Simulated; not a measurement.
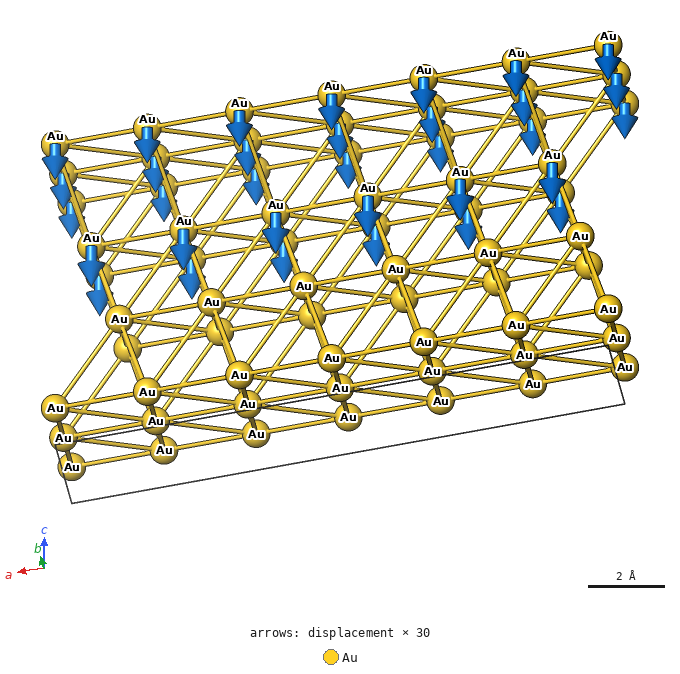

This is a constrained relaxation of a slab of composition Au (cut from the Fm-3m phase). The starting structure is drawn; blue arrows show the displacements, 30 times their true length.

Style: ball-and-stick. Shown: the 1 × 2 repeat of the cell, outlined in the plane, without the vacuum, from a free direction.

Case: flat (1 1 1) slab. 12 atoms are held fixed.

Computed with DFT PBE, scalar-relativistic, plane waves, PAW. Settings: plane-wave cutoff 420 eV; k-point mesh 2 × 12 × 1; occupations gaussian; smearing width 0.1 eV; no spin polarisation; dipole correction; atoms relaxed in a fixed cell; force threshold 0.02 eV/Å; at most 45 steps.

Question: What happened in the run?

Answer: The largest moves, 0.037 Å, are those of Au atoms. The cell stays as it was. Among the contacts that change: Au–Au 2.940 → 2.910 Å. The energy falls by 14.1 meV per cell of the calculation in 1 accepted move (2 points after the start). The largest force component goes from 0.14 to 0.0061 eV/Å. The line search rejected the trial step at point 1 of the run, counted from 0.

Run time: the PBE relaxation behind this (24 atoms in its input) took 6.1 min (wall time) on 4 threads of Arm Neoverse V2, with a peak memory of 5.5 GiB. Launch command: `dft run input.yaml --threads 4 --pin off --max-ram 11264MiB --backend cpu --events-out ev --progress --plain --runs-dir out`. The host was shared with other jobs. The program was a development build.
